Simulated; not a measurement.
# LiBe (Pm-3m): convergence with smearing width

Aim: find how far smearing width must go before the results for LiBe settle, at PBE. This setting moves, with any that are tied to it; all else stays.

Program: an electronic-structure code. These are calculated values, not measurements. Logs are shortened: lines on timing, memory, paths and dates and some standing lists are left out, and cuts for length are marked.

## (1) The structure

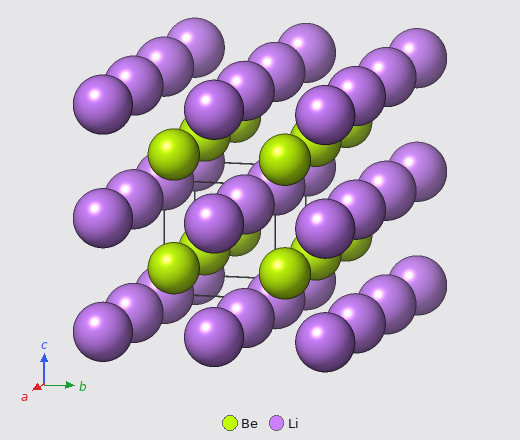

The structure, seen slightly off an axis (beryllium green, lithium purple).

The cell comes from a database or a generator and needn't be the stable form of this composition.

## (2) With smearing width 0.3 eV

Contents of input.yaml:

```yaml
crystal:
  lattice:
    - [2.811153, 0.0, 0.0]
    - [0.0, 2.811153, 0.0]
    - [0.0, 0.0, 2.811153]
  atoms:
    - { symbol: Be, position: [0.5, 0.5, 0.5] }
    - { symbol: Li, position: [0.0, 0.0, 0.0] }
hamiltonian:
  xc: pbe
  pseudopotentials: { kind: paw }
kpoints:
  mp_grid: { grid: [8, 8, 8] }
scf:
  occupations: { method: gaussian, width: 0.3 }
output:
  forces: true
  stress: true
  eigenvalues: true
```

Potentials or basis: built-in PAW.

The run is started by

```bash
$ dft run input.yaml --threads 2 --pin off --max-ram 5632MiB --backend cpu --events-out ev --progress --plain --runs-dir out
```

Log:

```text
Warning: RAYON_NUM_THREADS=2 ignored (pool sized by the plan → 2); use --threads N
Engine: dft, aarch64-unknown-linux-gnu
Pseudopotentials: kind: paw
Pseudopotential: Be, paw, valence charge 2, recommended cutoff 420 eV (normal), Be.paw
Pseudopotential: Li, paw, valence charge 3, recommended cutoff 420 eV (normal), Li.paw
Functional definition: PBE
  parameter kappa = 0.804
  parameter beta = 0.06672455060314922
  exchange = pbe_x(kappa = kappa, mu = beta*pi^2/3)
  correlation = pbe_c(beta = beta)
Crystal: 2 atoms, lattice volume = 22.215 Å³
Basis set: ecut = 420 eV, 461 PW (Γ), exchange–correlation on 40×40×40 points (8 copies of the dense FFT grid, shifted against one another)
Bands: 7, of which v1, the nominal top of the filled ones, is band 3 counted from 1 (2 counted from 0)
Symmetry: 48 space group operations
Space group: Pm-3m (ITA 221), of the structure as read, at distance tolerance 2.8e-5 Å
k-points: 35 of 512
Non-local potential: Be, projectors of the file, l = 0: 2, l = 1: 2, l = 2: 1
Non-local potential: Li, projectors of the file, l = 0: 3, l = 1: 2, l = 2: 1
PAW form: soft (Blöchl's): semilocal exchange-correlation on the pseudo side does not see the compensation charge
PAW one-centre angular grid: Be, 110 points (default); XC on 64 Gauss nodes
PAW one-centre angular grid: Li, 110 points (default); XC on 64 Gauss nodes
Initial density: superposition of atomic densities (neutral atoms: chi_scale 0, normalization atom), corrected by the library's trained network
Initial wavefunctions: pseudopotential atomic-orbital guess
Functional: x = pbe(κ = 0.804, μ = 0.2195149727645171), c = pbe(β = 0.06672455060314922)
SCF iter   1: F=—  HF=-296.730588 eV  |F-HF|=—  |Δ(HF+E_count)|=         —  Δρ=9.35e-4  dr2=2.30e-4  ethr=1.77e-3  ⟨swp⟩=5.0  Hψ=1842  notcnv=0
preconditioner: auto → none  [metal: Δε(μ)=0.253 eV  Ē_g=10.471 eV  σ=0.300 eV  W_gap=0.45  n_scr=0 (ndim 8)  ℏωp=13.6 eV  f_vac=0.000  D(μ)=0.76/eV (n_scr^D=6)]
SCF iter   2: F=—  HF=-296.730482 eV  |F-HF|=—  |Δ(HF+E_count)|=   1.06e-4  Δρ=4.05e-4  dr2=3.82e-5  ethr=4.60e-6  ⟨swp⟩=1.0  Hψ=525  notcnv=0
SCF iter   3: F=—  HF=-296.730454 eV  |F-HF|=—  |Δ(HF+E_count)|=   2.83e-5  Δρ=4.85e-5  dr2=3.39e-7  ethr=7.64e-7  ⟨swp⟩=2.5  Hψ=313  notcnv=0
iter 4 did not close the SCF: its close was put off for the readings that it lacked (scf_convergence_deferred on its scf_iter line)
SCF iter   4: F=-296.730454 eV  HF=-296.730454 eV  |F-HF|=1.70e-10  |Δ(HF+E_count)|=   2.67e-7  Δρ=3.28e-6  dr2=2.29e-9  ethr=6.78e-9  ⟨swp⟩=2.0  Hψ=318  notcnv=0
iter 5 did not close the SCF: its close was put off for the readings that it lacked (scf_convergence_deferred on its scf_iter line)
SCF iter   5: F=-296.730454 eV  HF=-296.730454 eV  |F-HF|=5.40e-12  |Δ(HF+E_count)|=  3.60e-10  Δρ=4.11e-7  dr2=1.93e-11  ethr=4.57e-11  ⟨swp⟩=2.3  Hψ=311  notcnv=0
SCF iter   6: F=-296.730454 eV  HF=-296.730454 eV  |F-HF|=0.00e0  |Δ(HF+E_count)|=  6.82e-12  Δρ=1.11e-8  dr2=1.58e-14  ethr=1.00e-12  ⟨swp⟩=1.6  Hψ=708  notcnv=0
SCF 1 converged in 6 iterations: F = -296.730454 eV  dr2 = 1.58e-14
SCF converged after 6 iterations
Free energy (F): -296.730454 eV
Harris-Foulkes:  -296.730454 eV  (|F-HF|=0.00e0)
Internal energy: -296.696006 eV  (E = F + TS)
E sigma→0 (E₀):  -296.713230 eV
Entropy (-TS):   -0.034448 eV (-17.224 meV/atom)
Fermi energy:    3.530412 eV
--- Per-component energies (eV) ---
  E_band       = -78.550394
  E_kinetic    = 40.224273
  E_local      = -116.066046  (includes V_loc(G=0)·N_el)
  E_nonlocal   = -28.222589
  E_hartree    = 36.303564
  E_xc         = -29.234197
  E_vxc        = -33.011826  (∫ρ·V_xc dr)
  E_paw        = -80.586159  (= ΣΔE_a)
  E_vpaw       = -14.081334  (= ΣTr[D̂ρ^β])
  E_aug_tail   = -0.000003  (compensation charges beyond the density's cutoff)
  E_ewald      = -119.114850
  E_smearing   = -0.034448  (= −TS)
  E_closure    = 0.000000  (closes the sum)
  Σ components = -296.730454   (vs F -296.730454, Δ=0.00e0)
--- Forces (eV/Å), atoms counted from 1 ---
  atom   1  Be     0.00000000     0.00000000     0.00000000
  atom   2  Li    -0.00000000     0.00000000    -0.00000000
  max |Σ_I F_I| component: 1.58e-31 eV/Å
--- Stress (GPa, compression-positive) ---
        0.379550       0.000000       0.000000
        0.000000       0.379550       0.000000
        0.000000      -0.000000       0.379550
  P = ⅓ Tr σ = 0.3796 GPa (3.796 kbar)
--- Band table (eV; the first three rows and the last of 35) ---
  k-point 0: bands = ["-40.9645", "-2.8502", "9.8352", "9.8352", "9.8352", "14.3772", "14.3772"]
  k-point 1: bands = ["-40.9616", "-2.6497", "7.8964", "10.0892", "10.0892", "14.6706", "16.6608"]
  k-point 2: bands = ["-40.9548", "-2.0483", "5.1274", "10.8246", "10.8246", "15.5478", "19.4573"]
  k-point 34: bands = ["-40.9098", "6.0566", "6.0566", "6.0566", "8.6674", "8.6674", "8.6674"]
```

Run time: 0.35 s. Hardware: 2 threads of Arm Neoverse V2, shared host; peak memory 0.24 GiB.

What came out:

| Property | Result |
| --- | --- |
| Free energy | -296.7305 eV |
| Pressure | 0.4 GPa |
| Band gap on the k mesh | none (metal or under the smearing width) |

## (3) With smearing width 0.2 eV

Changes to input.yaml since step 2:

```diff
@@ -14,3 +14,3 @@
 scf:
-  occupations: { method: gaussian, width: 0.3 }
+  occupations: { method: gaussian, width: 0.2 }
 output:
```

Potentials or basis: built-in PAW.

The run is started by

```bash
$ dft run input.yaml --threads 2 --pin off --max-ram 5632MiB --backend cpu --events-out ev --progress --plain --runs-dir out
```

It took 0.35 s on 2 threads of Arm Neoverse V2, shared host; peak memory 0.24 GiB.

What came out:

```
Free energy            : -296.7201 eV
Pressure               : 0.4 GPa
Band gap on the k mesh : none (metal or under the smearing width)
```

## (4) With smearing width 0.15 eV

Changes to input.yaml since step 3:

```diff
@@ -14,3 +14,3 @@
 scf:
-  occupations: { method: gaussian, width: 0.2 }
+  occupations: { method: gaussian, width: 0.15 }
 output:
```

The run is started by

```bash
$ dft run input.yaml --threads 2 --pin off --max-ram 5632MiB --backend cpu --events-out ev --progress --plain --runs-dir out
```

It took 0.35 s on 2 threads of Arm Neoverse V2, shared host; peak memory 0.24 GiB.

What came out:

| Property | Result |
| --- | --- |
| Free energy | -296.7157 eV |
| Pressure | 0.4 GPa |
| Band gap on the k mesh | none (metal or under the smearing width) |

## (5) With smearing width 0.1 eV

Changes to input.yaml since step 4:

```diff
@@ -14,3 +14,3 @@
 scf:
-  occupations: { method: gaussian, width: 0.15 }
+  occupations: { method: gaussian, width: 0.1 }
 output:
```

The run is started by

```bash
$ dft run input.yaml --threads 2 --pin off --max-ram 5632MiB --backend cpu --events-out ev --progress --plain --runs-dir out
```

Wall time 0.35 s (2 threads of Arm Neoverse V2, shared host); peak memory 0.24 GiB.

Results:

```yaml
Free_energy: -296.7118 eV
Pressure: 0.4 GPa
Band_gap_on_the_k_mesh: none (metal or under the smearing width)
```

## (6) With smearing width 0.05 eV

Changes to input.yaml since step 5:

```diff
@@ -14,3 +14,3 @@
 scf:
-  occupations: { method: gaussian, width: 0.1 }
+  occupations: { method: gaussian, width: 0.05 }
 output:
```

Potentials or basis: built-in PAW.

The run is started by

```bash
$ dft run input.yaml --threads 2 --pin off --max-ram 5632MiB --backend cpu --events-out ev --progress --plain --runs-dir out
```

It took 0.35 s on 2 threads of Arm Neoverse V2, shared host; peak memory 0.24 GiB.

Results (log left out):

| Quantity | Value |
| --- | --- |
| Free energy | -296.7080 eV |
| Pressure | 0.3 GPa |
| Band gap on the k mesh | none (metal or under the smearing width) |

## (7) With smearing width 0.025 eV

Changes to input.yaml since step 6:

```diff
@@ -14,3 +14,3 @@
 scf:
-  occupations: { method: gaussian, width: 0.05 }
+  occupations: { method: gaussian, width: 0.025 }
 output:
```

The run is started by

```bash
$ dft run input.yaml --threads 2 --pin off --max-ram 5632MiB --backend cpu --events-out ev --progress --plain --runs-dir out
```

It took 0.36 s on 2 threads of Arm Neoverse V2, shared host; peak memory 0.24 GiB.

It converged, with:

```
Free energy            : -296.7062 eV
Pressure               : 0.3 GPa
Band gap on the k mesh : none (metal or under the smearing width)
```

## (8) With smearing width 0.01 eV

Changes to input.yaml since step 7:

```diff
@@ -14,3 +14,3 @@
 scf:
-  occupations: { method: gaussian, width: 0.025 }
+  occupations: { method: gaussian, width: 0.01 }
 output:
```

The run is started by

```bash
$ dft run input.yaml --threads 2 --pin off --max-ram 5632MiB --backend cpu --events-out ev --progress --plain --runs-dir out
```

Run time: 0.35 s. Hardware: 2 threads of Arm Neoverse V2, shared host; peak memory 0.24 GiB.

It converged, with:

- Free energy: -296.7052 eV
- Pressure: 0.3 GPa
- Band gap on the k mesh: none (metal or under the smearing width)

## (9) With smearing width 0.005 eV

Changes to input.yaml since step 8:

```diff
@@ -14,3 +14,3 @@
 scf:
-  occupations: { method: gaussian, width: 0.01 }
+  occupations: { method: gaussian, width: 0.005 }
 output:
```

Potentials or basis: built-in PAW.

The run is started by

```bash
$ dft run input.yaml --threads 2 --pin off --max-ram 5632MiB --backend cpu --events-out ev --progress --plain --runs-dir out
```

Wall time 0.36 s (2 threads of Arm Neoverse V2, shared host); peak memory 0.24 GiB.

Results (log left out):

```
Free energy            : -296.7049 eV
Pressure               : 0.3 GPa
Band gap on the k mesh : none (metal or under the smearing width)
```

## (10) The series at a glance

```csv
smearing width,"energy less the tightest run, at zero smearing (meV/atom)",pressure (GPa),SCF cycles,CPU time (s),peak memory (GiB)
0.3 eV,-4.25,0.38,6,0.57,0.24
0.2 eV,-3.05,0.36,6,0.57,0.24
0.15 eV,-2.37,0.36,6,0.58,0.24
0.1 eV,-1.60,0.35,6,0.58,0.24
0.05 eV,-0.74,0.34,6,0.57,0.24
0.025 eV,-0.29,0.33,6,0.59,0.24
0.01 eV,-0.06,0.29,6,0.58,0.24
0.005 eV,0.00,0.26,6,0.59,0.24
```

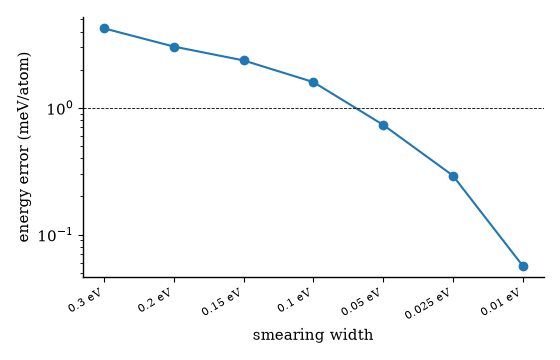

Size of the energy error against the tightest run, which is left out; errors under 0.01 meV/atom are drawn at 0.01, and the dashed line marks 1 meV/atom.

Against the tightest run, the energy stays within 1 meV/atom from 0.05 eV on; the pressure stays within 0.1 GPa from 0.2 eV on. Narrower smearing needs a denser k mesh, so at a fixed mesh the narrowest width isn't the most accurate. The tightest run that finished is the yardstick and may itself not be fully converged.
